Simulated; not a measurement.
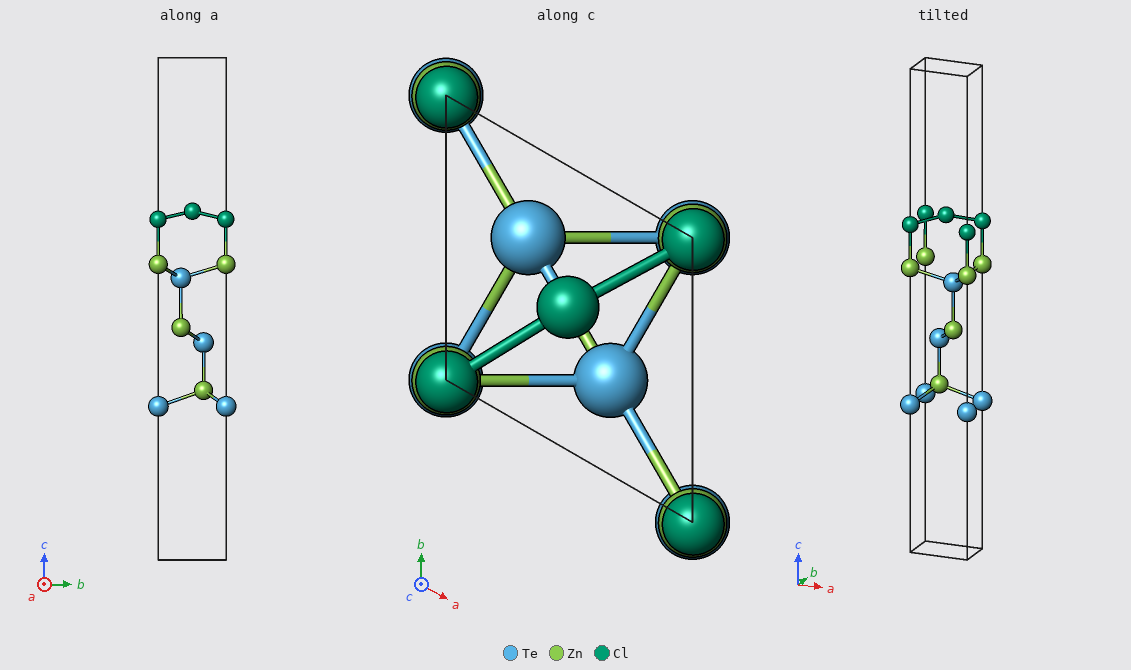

Crystal structure, ball-and-stick style, seen along the a axis, along the c axis and slightly off an axis. The frame is the simulation cell; atoms at its boundary are shown with their periodic copies.

Characterise what is shown.

- Formula: Zn3Te3Cl2.
- The cell has 8 atoms, namely 3 Zn, 3 Te, 2 Cl.
- The contacts within bonding distance build Zn3Te3Cl2 layers parallel to (001).

Origin of the cell: a structure based on an entry of the Crystallography Open Database, from which, or from its relaxed cell, a slab was cut and an adsorbate added. The atoms were relaxed in a fixed cell with the program, DFT PBE, scalar-relativistic, plane waves, PAW, but for three held in place.

Run time: the PBE relaxation behind this (8 atoms in its input) took 3.2 min (wall time) on 4 threads of Arm Neoverse V1, with a peak memory of 1.1 GiB. The host was shared with other jobs. The program was a development build.
